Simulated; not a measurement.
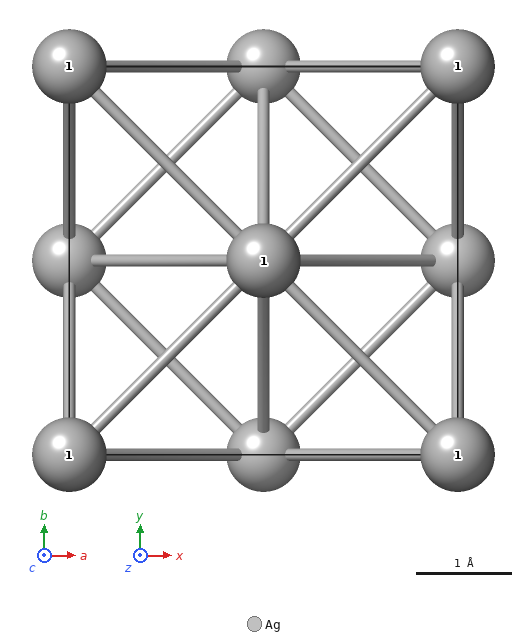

Crystalline Ag (Fm-3m): the cell is strained along x alone, with the atoms kept at their fractional coordinates. x, y and z are the Cartesian axes of the input. The picture shows the reference cell. The picture is a ball-and-stick view of the conventional cell (4 times the calculation's cell), seen along the c axis. Lengths and directions refer to the drawn axes.

Level of theory: DFT r2SCAN, scalar-relativistic, plane waves, PAW. Set-up: plane-wave cutoff 500 eV; k-point mesh 20 × 20 × 20; occupations gaussian; smearing width 0.15 eV; no spin polarisation. Energies (free energies at the smearing named) are counted from the cell as listed in its source, which wasn't relaxed.

```
CELL_PARAMETERS angstrom
0.00000 2.04310 2.04310
2.04310 0.00000 2.04310
2.04310 2.04310 0.00000
ATOMIC_POSITIONS crystal
Ag 0.00000 0.00000 0.00000
```

Q: Predict the energy profile (the strain: −0.040, −0.030, −0.020, −0.010, 0.000, 0.010, 0.020, 0.030, 0.035, 0.040).

A:
| strain | ΔE (meV/atom) |
| --- | --- |
| −0.040 | 18.7 |
| −0.030 | 11.5 |
| −0.020 | 6.0 |
| −0.010 | 2.2 |
| 0.000 | 0.0 |
| 0.010 | −0.8 |
| 0.020 | −0.2 |
| 0.030 | 1.7 |
| 0.035 | 3.1 |
| 0.040 | 4.8 |

Of the computed points the lowest is at the strain 0.01, −0.8 meV/atom. The end points stand at 18.7 meV/atom (−0.04) and 4.8 meV/atom (0.04). The unrelaxed reference is under a pressure of 1.4 GPa, which tilts the curve. The distortion takes the space group from Fm-3m to I4/mmm. At the strain −0.04 the cell of the drawing goes a 4.086 → 3.923 Å.

As a plot:

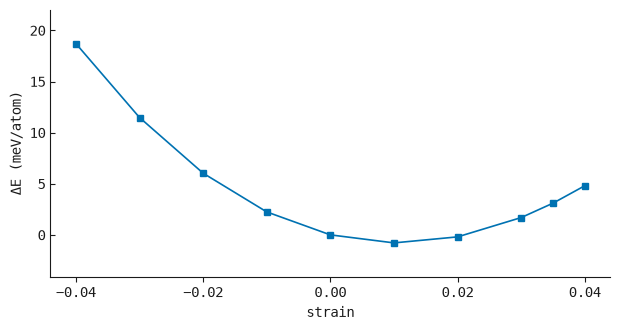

Cost: 10 of the runs behind this (r2SCAN single point) needed 11 to 19 s of wall time each (median 15 s), on one thread of AMD EPYC 7R43 (Zen 3). Launch command: `dft run input.yaml --threads 1 --pin off --max-ram 2560MiB --backend cpu --events-out ev --progress --plain --runs-dir out`. The hosts were shared, and the program was a development build.
